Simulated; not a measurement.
## ZnIn2O4: band-structure calculation (part 2 of 2)

The same run, continued: ZnIn2O4 (Fd-3m, 14 atoms in the cell); DFT, PBE with spin-orbit coupling, plane waves, PAW; cutoff 420 eV, 6×6×6 k-mesh, fixed occupations. The structure derives from a Materials Project entry. The geometry comes from this level: r2SCAN.

Geometry of the input (Å; fractional positions):
```
0.0000  4.4625  4.4625
4.4625  0.0000  4.4625
4.4625  4.4625  0.0000
Zn 0.2500  0.2500  0.2500
Zn 0.0000  0.0000  0.0000
In 0.6250  0.6250  0.1250
In 0.6250  0.1250  0.6250
In 0.1250  0.6250  0.6250
In 0.6250  0.6250  0.6250
O  0.3810  0.3810  0.3810
O  0.8571  0.3810  0.3810
O  0.3810  0.8571  0.3810
O  0.3810  0.3810  0.8571
O  0.8690  0.8690  0.3929
O  0.8690  0.3929  0.8690
O  0.8690  0.8690  0.8690
O  0.3929  0.8690  0.8690
```

Output, continued
```
  k-point 0: bands = ["-9.6043", "-9.6043", "-8.9547", "-8.9547", "-8.9538", "-8.9538", "-8.9538", "-8.9538", "-8.5757", "-8.5757", "-8.4148", "-8.4148", "-8.4148", "-8.4148", "-8.4147", "-8.4147", "-4.7980", "-4.7980", "-4.7415", "-4.7415", "-4.7415", "-4.7415", "-4.5643", "-4.5643", "-4.5643", "-4.5643", "-4.1973", "-4.1973", "-4.1447", "-4.1447", "-4.1447", "-4.1447", "-3.9260", "-3.9260", "-3.9260", "-3.9260", "-3.9115", "-3.9115", "-3.7967", "-3.7967", "-3.6769", "-3.6769", "-3.6769", "-3.6769", "-3.4886", "-3.4886", "-3.4886", "-3.4886", "-3.4861", "-3.4861", "-2.9888", "-2.9888", "-2.8745", "-2.8745", "-2.8745", "-2.8745", "2.6175", "2.6175", "2.8517", "2.8517", "3.1751", "3.1751", "3.1751", "3.1751", "3.1766", "3.1766", "3.2576", "3.2576", "3.2576", "3.2576", "3.6086", "3.6086", "3.6086", "3.6086", "3.6607", "3.6607", "3.6607", "3.6607", "3.7392", "3.7392", "3.9146", "3.9146", "4.0856", "4.0856", "4.0856", "4.0856", "4.9633", "4.9633", "4.9633", "4.9633", "5.9376", "5.9376", "5.9376", "5.9376", "5.9904", "5.9904", "6.2565", "6.2565", "6.3190", "6.3190", "6.3190", "6.3190", "7.5475", "7.5475", "7.5774", "7.5774", "7.5774", "7.5774", "7.7422", "7.7422", "7.7422", "7.7422", "7.7579", "7.7579", "7.9199", "7.9199", "7.9212", "7.9212", "7.9212", "7.9212", "8.0491", "8.0491", "8.0491", "8.0491", "9.4354", "9.4354", "12.8553", "12.8553", "13.6902", "13.6902", "13.7111", "13.7111", "13.7111", "13.7111", "14.5825", "14.5825", "14.5947", "14.5947"]
  k-point 1: bands = ["-9.5474", "-9.5474", "-8.9616", "-8.9616", "-8.9287", "-8.9287", "-8.9277", "-8.9277", "-8.6134", "-8.6134", "-8.4503", "-8.4503", "-8.4499", "-8.4499", "-8.4449", "-8.4449", "-4.7728", "-4.7728", "-4.7300", "-4.7300", "-4.7041", "-4.7041", "-4.5624", "-4.5624", "-4.5367", "-4.5367", "-4.2113", "-4.2113", "-4.1623", "-4.1623", "-4.1517", "-4.1517", "-3.9295", "-3.9295", "-3.8881", "-3.8881", "-3.8868", "-3.8868", "-3.7925", "-3.7925", "-3.6729", "-3.6729", "-3.6557", "-3.6557", "-3.5175", "-3.5175", "-3.4969", "-3.4969", "-3.4919", "-3.4919", "-3.0353", "-3.0353", "-2.9421", "-2.9421", "-2.9021", "-2.9021", "2.6533", "2.6533", "2.8061", "2.8061", "3.0957", "3.0957", "3.1206", "3.1206", "3.2198", "3.2198", "3.3674", "3.3674", "3.4657", "3.4657", "3.6473", "3.6473", "3.6724", "3.6724", "3.7258", "3.7258", "3.7485", "3.7485", "3.8709", "3.8709", "3.9690", "3.9690", "4.0681", "4.0681", "4.0871", "4.0871", "4.9870", "4.9870", "4.9926", "4.9926", "5.8125", "5.8125", "5.9270", "5.9270", "5.9758", "5.9758", "6.2274", "6.2274", "6.2827", "6.2827", "6.3522", "6.3522", "6.9885", "6.9885", "7.4612", "7.4612", "7.4942", "7.4942", "7.5141", "7.5141", "7.6576", "7.6576", "7.6714", "7.6714", "7.7929", "7.7929", "7.8039", "7.8039", "7.8570", "7.8570", "8.0181", "8.0181", "8.0234", "8.0234", "10.0698", "10.0698", "13.0979", "13.0979", "13.8983", "13.8983", "13.9119", "13.9119", "13.9195", "13.9195", "14.5022", "14.5022", "14.8886", "14.8886"]
  k-point 2: bands = ["-9.3982", "-9.3982", "-8.9731", "-8.9731", "-8.8623", "-8.8623", "-8.8600", "-8.8600", "-8.7702", "-8.7702", "-8.5364", "-8.5364", "-8.5349", "-8.5349", "-8.4620", "-8.4620", "-4.7328", "-4.7328", "-4.7130", "-4.7130", "-4.5894", "-4.5894", "-4.5585", "-4.5585", "-4.4562", "-4.4562", "-4.2843", "-4.2843", "-4.2210", "-4.2210", "-4.1578", "-4.1578", "-3.9338", "-3.9338", "-3.8376", "-3.8376", "-3.8015", "-3.8015", "-3.7682", "-3.7682", "-3.6474", "-3.6474", "-3.6052", "-3.6052", "-3.5738", "-3.5738", "-3.5111", "-3.5111", "-3.4982", "-3.4982", "-3.1701", "-3.1701", "-3.1032", "-3.1032", "-2.9405", "-2.9405", "2.7059", "2.7059", "2.7533", "2.7533", "3.0760", "3.0760", "3.1048", "3.1048", "3.3718", "3.3718", "3.4303", "3.4303", "3.6073", "3.6073", "3.6914", "3.6914", "3.8420", "3.8420", "3.9382", "3.9382", "3.9853", "3.9853", "4.0461", "4.0461", "4.0864", "4.0864", "4.1371", "4.1371", "4.3211", "4.3211", "4.9094", "4.9094", "4.9259", "4.9259", "5.6408", "5.6408", "5.8685", "5.8685", "5.9282", "5.9282", "6.0567", "6.0567", "6.3442", "6.3442", "6.3954", "6.3954", "6.4635", "6.4635", "6.8325", "6.8325", "7.2304", "7.2304", "7.2548", "7.2548", "7.3416", "7.3416", "7.3427", "7.3427", "7.6827", "7.6827", "7.6877", "7.6877", "7.7155", "7.7155", "8.0358", "8.0358", "8.0446", "8.0446", "11.1701", "11.1701", "13.0787", "13.0787", "14.3728", "14.3728", "14.3842", "14.3842", "14.4049", "14.4049", "14.6286", "14.6286", "15.5250", "15.5250"]
  k-point 15: bands = ["-9.0653", "-9.0653", "-9.0637", "-9.0637", "-8.8461", "-8.8461", "-8.8436", "-8.8436", "-8.6998", "-8.6998", "-8.6983", "-8.6983", "-8.6305", "-8.6305", "-8.6281", "-8.6281", "-4.6724", "-4.6724", "-4.6503", "-4.6503", "-4.5124", "-4.5124", "-4.4941", "-4.4941", "-4.3902", "-4.3902", "-4.3686", "-4.3686", "-4.2627", "-4.2627", "-4.2539", "-4.2539", "-3.8707", "-3.8707", "-3.8296", "-3.8296", "-3.7277", "-3.7277", "-3.7095", "-3.7095", "-3.6318", "-3.6318", "-3.6208", "-3.6208", "-3.5783", "-3.5783", "-3.5703", "-3.5703", "-3.3827", "-3.3827", "-3.3654", "-3.3654", "-3.1507", "-3.1507", "-3.1356", "-3.1356", "2.6883", "2.6883", "2.7307", "2.7307", "3.1667", "3.1667", "3.2038", "3.2038", "3.4827", "3.4827", "3.5741", "3.5741", "3.7375", "3.7375", "3.7887", "3.7887", "3.8349", "3.8349", "3.8942", "3.8942", "4.1343", "4.1343", "4.1453", "4.1453", "4.6399", "4.6399", "4.6979", "4.6979", "4.8385", "4.8385", "4.8475", "4.8475", "5.3607", "5.3607", "5.3657", "5.3657", "5.4495", "5.4495", "5.4954", "5.4954", "5.6887", "5.6887", "5.7013", "5.7013", "6.5177", "6.5177", "6.5300", "6.5300", "6.6929", "6.6929", "6.7191", "6.7191", "6.9118", "6.9118", "6.9407", "6.9407", "7.2721", "7.2721", "7.2862", "7.2862", "7.4577", "7.4577", "7.4636", "7.4636", "7.9015", "7.9015", "7.9138", "7.9138", "13.1532", "13.1532", "13.1575", "13.1575", "13.9619", "13.9619", "13.9676", "13.9676", "15.3009", "15.3009", "15.3049", "15.3049", "16.6410", "16.6410"]
```

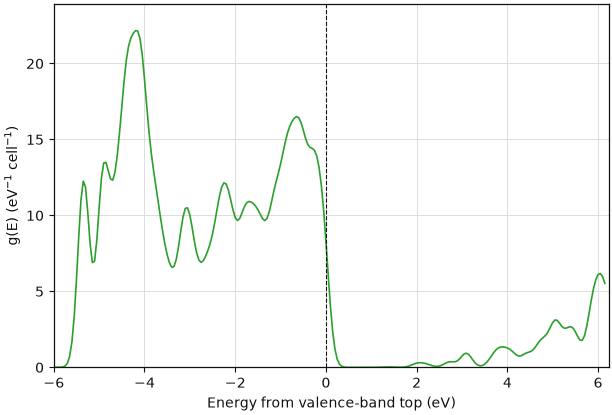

*Density of states (the curve is built from the levels of the k mesh with Gaussians 0.3 eV wide, which also blur the band edges), with energies from the valence-band top.*

There is a gap of 1.38 eV on the k-point mesh. Small ripples come from the finite k-point mesh.

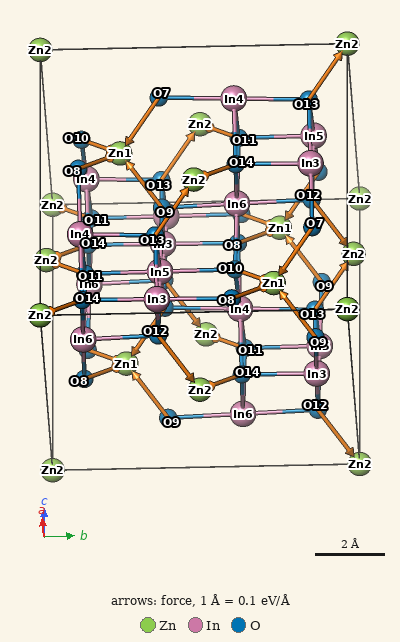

*Forces on the atoms as orange arrows (ball-and-stick view of the cell 4 times as large as that of the calculation, set on its symmetry axes, seen at an oblique angle; atoms are numbered from 1 in the order of the input).*

The largest act on all 8 O atoms (0.18 eV/Å). The geometry is not a stationary point of this energy.

Summary

- outcome: converged
- space group (tolerance 0.01 Å): Fd-3m (227)
- electrons treated: 124
- free energy: −33577.6784 eV
- Fermi energy: 8.059 eV
- gap on the k-point mesh: 1.38 eV
- net moment of the cell: 0.00 μB
- integrated absolute moment: 0.00 μB
- pressure: 6.15 GPa
- largest force (length of the vector): 0.178 eV/Å
- wall time: 14 s (CPU time 18 s)
- peak memory: 1.4 GiB

The cell is under a pressure of 6.1 GPa at this level, so it is not at its volume of zero pressure.

Hardware used: one NVIDIA H100 GPU, with 2 threads of AMD EPYC 7R13 (Zen 3). The host was shared with other jobs. The program was a development build.
